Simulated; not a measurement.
**Field-gradient calculation, with input and output: ZrO$_{2}$**

ZrO$_{2}$ (P4₂/nmc, 6 atoms in the cell), computed with DFT, PBE, PAW with the program's default frozen-core files, scalar-relativistic, no spin polarisation.

The structure derives from an entry of the Crystallography Open Database. It belongs to a series of runs on one base structure; here: zz strain of +3 %, PAW files. Figures and captions count atoms from 1; the log counts them from 0 in places.

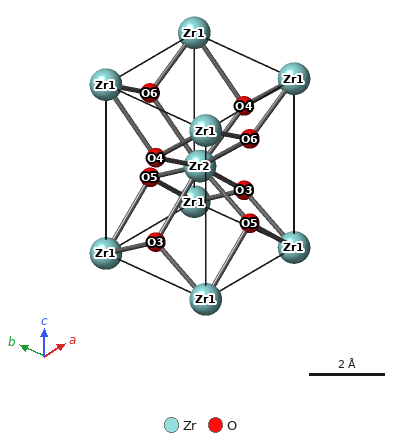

*The structure as given in the input (ball-and-stick view of the cell of the calculation, seen at an oblique angle; atoms are numbered from 1 in the order of the input).*

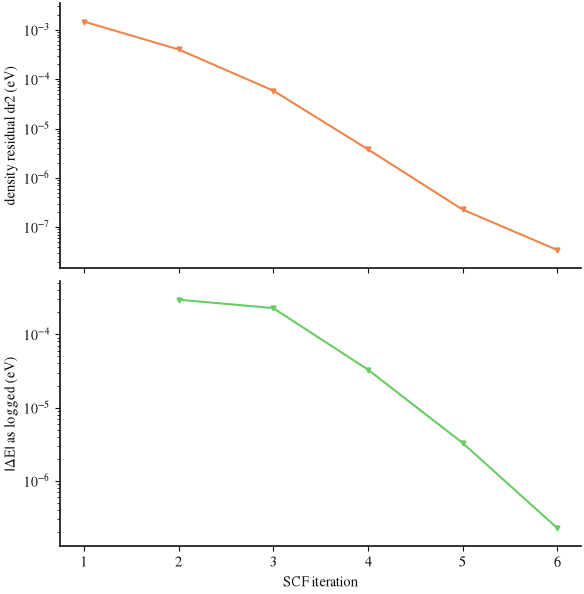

*Convergence of the self-consistent field: density residual dr2 and size of the energy change against the SCF iteration.*

The residual falls at every step.

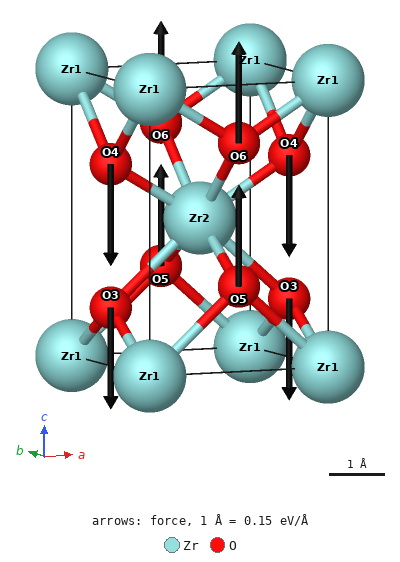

*Forces on the atoms as black arrows (ball-and-stick view of the cell of the calculation, seen slightly off an axis; atoms are numbered from 1 in the order of the input).*

The largest act on all 4 O atoms (0.28 eV/Å). The geometry is not a stationary point of this energy.

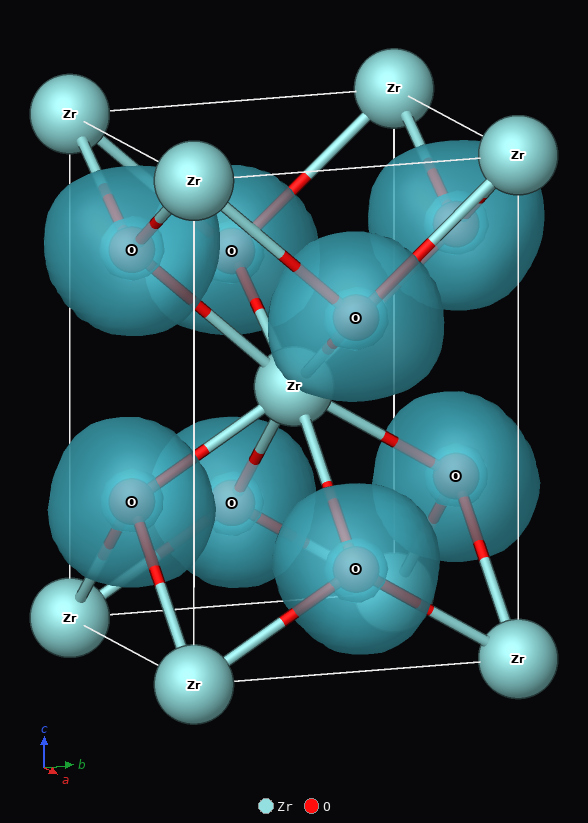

*Isosurface of the ELF at 0.65 (cyan), seen slightly off an axis. Only the valence region is drawn (cores and ρ < 0.01 e/Å³ removed). Sticks mark near contacts. The outline is the cell set on symmetry axes.*

Values along the shortest contacts: Zr–O (2.10 Å): the ELF peaks at about 0.85 in the valence shell of O, 0.6 Å from its nucleus, and drops to about 0.25 between the two atoms. Zr–O (2.40 Å): the ELF is about 0.10 at the midpoint, which marks ionic bonding with no shared pair. Core electrons are frozen (PAW), so the fields are smoothed inside the atomic spheres.

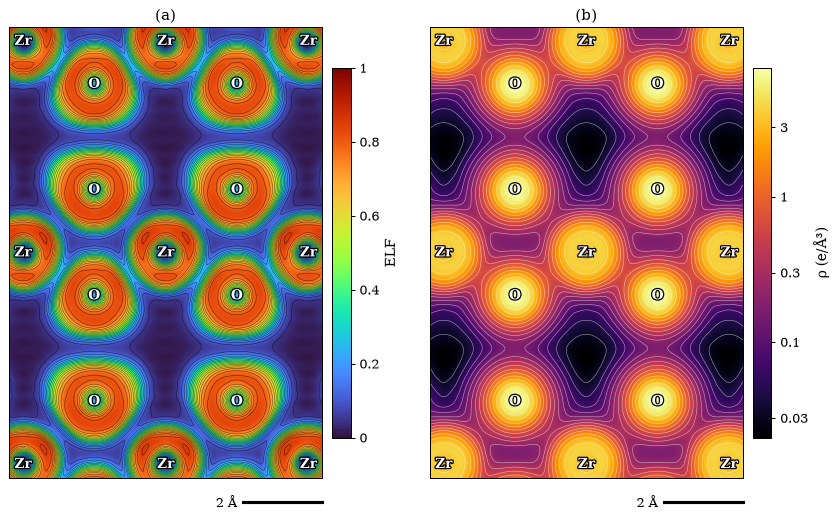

*(a) ELF; (b) valence pseudo-density on the (100) plane of the conventional cell.*

Atoms in the plane: Zr and O. Zr–O (2.10 Å): the density is about 0.69 e/Å³ at the midpoint; the ELF peaks at about 0.85 in the valence shell of O, 0.6 Å from its nucleus, and drops to about 0.25 between the two atoms. Away from the nuclei the density in this plane falls to 0.02 e/Å³ at its lowest. The strong features right at Zr lie inside the PAW spheres (semicore, d or f shells) and say nothing about bonding.

The input that produced these results follows, with the program's output.

## The input
```yaml
crystal:
  lattice:
    - [3.5961, 0.0, 0.0]
    - [0.0, 3.5961, 0.0]
    - [0.0, 0.0, 5.33231]
  atoms:
    - { symbol: Zr, position: [0.0, 0.0, 0.0] }
    - { symbol: Zr, position: [0.5, 0.5, 0.5] }
    - { symbol: O, position: [0.0, 0.5, 0.203] }
    - { symbol: O, position: [0.0, 0.5, 0.703] }
    - { symbol: O, position: [0.5, 0.0, 0.297] }
    - { symbol: O, position: [0.5, 0.0, 0.797] }
kpoints:
  mp_grid: { grid: [6, 6, 4] }
scf:
  occupations: { method: fermi_dirac, width: 0.01 }
hamiltonian:
  xc: pbe
  pseudopotentials: { kind: paw }
output:
  forces: true
  stress: true
  eigenvalues: true
  efg: { contact_densities: true }
  write_density: true
  write_potential: true
  elf: true
  volumetric_format: npy
```

Run as:
```bash
dft run input.yaml --threads 2 --pin off --max-ram 6144MiB --backend cpu --events-out ev --progress --plain --runs-dir out
```

## Log
```
Zr: output.efg is read without spin–orbit coupling, which moves field gradients at and beside such atoms by some per cent and up to a factor of two; PAW files take it under magnetization.noncollinear and magnetization.spin_orbit
Engine: dft, aarch64-unknown-linux-gnu
Pseudopotentials: kind: paw
Pseudopotential: Zr, paw, valence charge 12, recommended cutoff 420 eV (normal), Zr.paw
Pseudopotential: O, paw, valence charge 6, recommended cutoff 420 eV (normal), O.paw
Functional definition: PBE
  parameter kappa = 0.804
  parameter beta = 0.06672455060314922
  exchange = pbe_x(kappa = kappa, mu = beta*pi^2/3)
  correlation = pbe_c(beta = beta)
Crystal: 6 atoms, lattice volume = 68.957 Å³
Basis set: ecut = 420 eV, 1321 PW (Γ), exchange–correlation on 50×50×72 points (8 copies of the dense FFT grid, shifted against one another)
Bands: 30, of which v1, the nominal top of the filled ones, is band 24 counted from 1 (23 counted from 0)
Symmetry: 16 space group operations
Space group: P42/nmc (ITA 137), of the structure as read, at distance tolerance 4.1e-5 Å
k-points: 30 of 144
Non-local potential: Zr, projectors of the file, l = 0: 3, l = 1: 2, l = 2: 2, l = 3: 2
Non-local potential: O, projectors of the file, l = 0: 2, l = 1: 2, l = 2: 1
PAW form: soft (Blöchl's): semilocal exchange-correlation on the pseudo side does not see the compensation charge
PAW one-centre angular grid: Zr, 590 points (default); XC on 64 Gauss nodes
PAW one-centre angular grid: O, 110 points (default); XC on 64 Gauss nodes
Initial density: superposition of atomic densities (neutral atoms: chi_scale 0, normalization atom), corrected by the library's trained network
Initial wavefunctions: pseudopotential atomic-orbital guess
Functional: x = pbe(κ = 0.804, μ = 0.2195149727645171), c = pbe(β = 0.06672455060314922)
SCF iter   1: F=—  HF=-10647.797401 eV  |F-HF|=—  |Δ(HF+E_count)|=         —  Δρ=3.06e-3  dr2=1.47e-3  ethr=1.77e-3  ⟨swp⟩=5.4  Hψ=3670  notcnv=0
preconditioner: auto → Resta (q_TF=auto, 2.568 Å⁻¹)  ε∞=4.2  [insulator: Δε(μ)=3.987 eV  Ē_g=16.581 eV  σ=0.010 eV  W_gap=1.00  n_scr=20 (ndim 8)  ℏωp=29.7 eV  f_vac=0.020  D(μ)=0.00/eV (n_scr^D=0)  ε∞_Penn≈4.2]
SCF iter   2: F=—  HF=-10647.797104 eV  |F-HF|=—  |Δ(HF+E_count)|=   2.97e-4  Δρ=1.56e-3  dr2=4.01e-4  ethr=3.07e-6  ⟨swp⟩=2.0  Hψ=1980  notcnv=0  defer=60
SCF iter   3: F=—  HF=-10647.797332 eV  |F-HF|=—  |Δ(HF+E_count)|=   2.28e-4  Δρ=3.62e-4  dr2=5.86e-5  ethr=8.36e-7  ⟨swp⟩=2.0  Hψ=1439  notcnv=0  defer=60
SCF iter   4: F=—  HF=-10647.797365 eV  |F-HF|=—  |Δ(HF+E_count)|=   3.30e-5  Δρ=8.76e-5  dr2=3.79e-6  ethr=1.22e-7  ⟨swp⟩=2.0  Hψ=1320  notcnv=0  defer=60
SCF iter   5: F=—  HF=-10647.797368 eV  |F-HF|=—  |Δ(HF+E_count)|=   3.30e-6  Δρ=2.39e-5  dr2=2.28e-7  ethr=7.89e-9  ⟨swp⟩=2.0  Hψ=1247  notcnv=0  defer=60
SCF iter   6: F=-10647.797369 eV  HF=-10647.797369 eV  |F-HF|=3.53e-8  |Δ(HF+E_count)|=   2.27e-7  Δρ=9.21e-6  dr2=3.45e-8  ethr=2.08e-10  ⟨swp⟩=10.9  Hψ=5630  notcnv=0
SCF 1 converged in 6 iterations: F = -10647.797369 eV  dr2 = 3.45e-8
  greatest PAW one-centre occupation: 0.995 electrons in one spin orbital (limit 2), on the Zr atom at site 1 (counted from 0), in its partial waves of l = 0
SCF converged after 6 iterations
Free energy (F): -10647.797369 eV
Harris-Foulkes:  -10647.797369 eV  (|F-HF|=3.53e-8)
Internal energy: -10647.797369 eV  (E = F + TS)
E sigma→0 (E₀):  -10647.797369 eV
Fermi energy:    12.925232 eV
--- Per-component energies (eV) ---
  E_band       = -158.406912
  E_kinetic    = 1371.559301
  E_local      = -2373.697694  (includes V_loc(G=0)·N_el)
  E_nonlocal   = 342.819757
  E_hartree    = 782.394521
  E_xc         = -622.838607
  E_vxc        = -764.172286  (∫ρ·V_xc dr)
  E_paw        = -6537.502714  (= ΣΔE_a)
  E_vpaw       = -299.717902  (= ΣTr[D̂ρ^β])
  E_aug_tail   = 0.010024  (compensation charges beyond the density's cutoff)
  E_ewald      = -3610.541957
  E_smearing   = -0.000000  (= −TS)
  E_closure    = 0.000000  (closes the sum)
  Σ components = -10647.797369   (vs F -10647.797369, Δ=0.00e0)
--- Forces (eV/Å), atoms counted from 1 ---
  atom   1  Zr     0.00000000     0.00000000     0.00000000
  atom   2  Zr     0.00000000     0.00000000     0.00000000
  atom   3  O      0.00000000     0.00000000    -0.28479747
  atom   4  O      0.00000000     0.00000000    -0.28479747
  atom   5  O      0.00000000     0.00000000     0.28479747
  atom   6  O      0.00000000     0.00000000     0.28479747
  max |Σ_I F_I| component: 1.11e-16 eV/Å
--- Stress (GPa, compression-positive) ---
        1.475592       0.000000       0.000000
        0.000000       1.475592       0.000000
        0.000000       0.000000      -6.680772
  P = ⅓ Tr σ = -1.2432 GPa (-12.432 kbar)
--- PAW observables at the nuclei: V_zz in 10²¹ V/m², potentials from the cell's mean, atoms counted from 1 ---
  atom   1  Zr V_zz =    +3.526144   η = 0.0000   by run symmetry: allowed
            electrostatic potential = -5925.608215 V   contact ρ = 490527.379844 e/Å³
  atom   2  Zr V_zz =    +3.526144   η = 0.0000   by run symmetry: allowed
            electrostatic potential = -5925.608215 V   contact ρ = 490527.379844 e/Å³
  atom   3  O  V_zz =    -0.688691   η = 0.0286   by run symmetry: allowed
            electrostatic potential = -628.192066 V   contact ρ = 2156.895681 e/Å³
  atom   4  O  V_zz =    -0.688691   η = 0.0286   by run symmetry: allowed
            electrostatic potential = -628.192066 V   contact ρ = 2156.895681 e/Å³
  atom   5  O  V_zz =    -0.688691   η = 0.0286   by run symmetry: allowed
            electrostatic potential = -628.192066 V   contact ρ = 2156.895681 e/Å³
  atom   6  O  V_zz =    -0.688691   η = 0.0286   by run symmetry: allowed
            electrostatic potential = -628.192066 V   contact ρ = 2156.895681 e/Å³
--- Band table (eV; the first three rows and the last of 30) ---
  k-point 0: bands = ["-36.7038", "-36.6590", "-15.1909", "-14.6906", "-14.6906", "-14.5963", "-14.5637", "-14.5637", "-6.6160", "-5.3202", "-4.8984", "-4.4912", "6.0370", "6.3441", "6.4586", "6.4586", "8.4518", "8.4518", "9.6344", "9.6344", "10.1135", "10.5260", "10.8598", "10.8598", "14.9084", "15.2607", "15.7832", "15.9745", "16.9880", "17.5717"]
  k-point 1: bands = ["-36.6973", "-36.6656", "-15.1124", "-14.6933", "-14.6723", "-14.6723", "-14.5825", "-14.5825", "-6.3789", "-5.2088", "-5.1763", "-4.6191", "6.5008", "6.6307", "6.6307", "6.8531", "7.9096", "7.9096", "9.2753", "9.7286", "10.0587", "10.0587", "10.8923", "10.8923", "15.0445", "15.4541", "15.7943", "15.8476", "17.7418", "18.3108"]
  k-point 2: bands = ["-36.6815", "-36.6815", "-14.9120", "-14.9120", "-14.6309", "-14.6309", "-14.6242", "-14.6242", "-5.7952", "-5.7952", "-4.9243", "-4.9243", "7.0274", "7.0274", "7.2737", "7.2737", "7.7346", "7.7346", "8.1670", "8.1670", "10.3541", "10.3541", "10.9251", "10.9251", "15.3978", "15.3978", "15.7892", "15.7892", "18.9481", "18.9481"]
  k-point 29: bands = ["-36.6494", "-36.6494", "-15.0235", "-15.0235", "-15.0235", "-15.0235", "-14.7107", "-14.7107", "-4.9594", "-4.9594", "-4.9594", "-4.9594", "6.7086", "6.7086", "6.9540", "6.9540", "9.0169", "9.0169", "9.0169", "9.0169", "9.6486", "9.6486", "10.9301", "10.9301", "16.0072", "16.0072", "16.1750", "16.1750", "17.2439", "17.2439"]
```

## File v_z.tsv
```
# z_ang	v_es[eV]	v_tot[eV]
# format = dft-planar-average/11
# xc	pbe
# density_cutoff_ev	1680
# datasets	Zr=:simpson_from_first_knot:soft	O=:simpson_from_first_knot:soft
# lattice	3.596100000	0.000000000	0.000000000
# lattice	0.000000000	3.596100000	0.000000000
# lattice	0.000000000	0.000000000	5.332310000
# sites	6
# site	40	0.000000000	0.000000000	0.000000000
# site	40	1.798050000	1.798050000	2.666155000
# site	8	0.000000000	1.798050000	1.082458930
# site	8	0.000000000	1.798050000	3.748613930
# site	8	1.798050000	0.000000000	1.583696070
# site	8	1.798050000	0.000000000	4.249851070
0.000000	8.315086e-1	-9.825469e0
0.148120	1.301979e0	-9.459747e0
0.296239	2.684732e0	-8.228601e0
0.444359	4.318299e0	-6.709468e0
0.592479	5.624711e0	-5.622478e0
0.740599	6.759961e0	-4.722517e0
0.888718	7.341114e0	-4.391585e0
1.036838	7.012258e0	-5.043422e0
1.184958	6.532115e0	-5.782126e0
1.333077	6.385628e0	-6.030972e0
1.481197	6.532115e0	-5.782126e0
1.629317	7.012258e0	-5.043422e0
1.777437	7.341114e0	-4.391585e0
1.925556	6.759961e0	-4.722517e0
2.073676	5.624711e0	-5.622478e0
2.221796	4.318299e0	-6.709468e0
2.369916	2.684732e0	-8.228601e0
2.518035	1.301979e0	-9.459747e0
2.666155	8.315086e-1	-9.825469e0
2.814275	1.301979e0	-9.459747e0
2.962394	2.684732e0	-8.228601e0
3.110514	4.318299e0	-6.709468e0
3.258634	5.624711e0	-5.622478e0
3.406754	6.759961e0	-4.722517e0
3.554873	7.341114e0	-4.391585e0
3.702993	7.012258e0	-5.043422e0
3.851113	6.532115e0	-5.782126e0
3.999232	6.385628e0	-6.030972e0
4.147352	6.532115e0	-5.782126e0
4.295472	7.012258e0	-5.043422e0
4.443592	7.341114e0	-4.391585e0
4.591711	6.759961e0	-4.722517e0
4.739831	5.624711e0	-5.622478e0
4.887951	4.318299e0	-6.709468e0
5.036071	2.684732e0	-8.228601e0
5.184190	1.301979e0	-9.459747e0
```

## Results in brief

```tsv
quantity	value
outcome	converged
space group (tolerance 0.01 Å)	P4₂/nmc (137)
electrons treated	48
free energy	−10647.7974 eV
Fermi energy	12.925 eV
gap on the k-point mesh	3.98 eV
pressure	−1.24 GPa
field gradient V_zz (10²¹ V/m²)	Zr 3.53, Zr 3.53, O −0.69, O −0.69, O −0.69, O −0.69
largest force (length of the vector)	0.285 eV/Å
hardware	2 threads of Arm Neoverse V1, 24 GiB of memory available, shared host
wall time	3.3 s (CPU time 6 s)
peak memory	0.41 GiB
```

## Remarks

Warnings of the run: the field gradients leave out spin–orbit coupling.
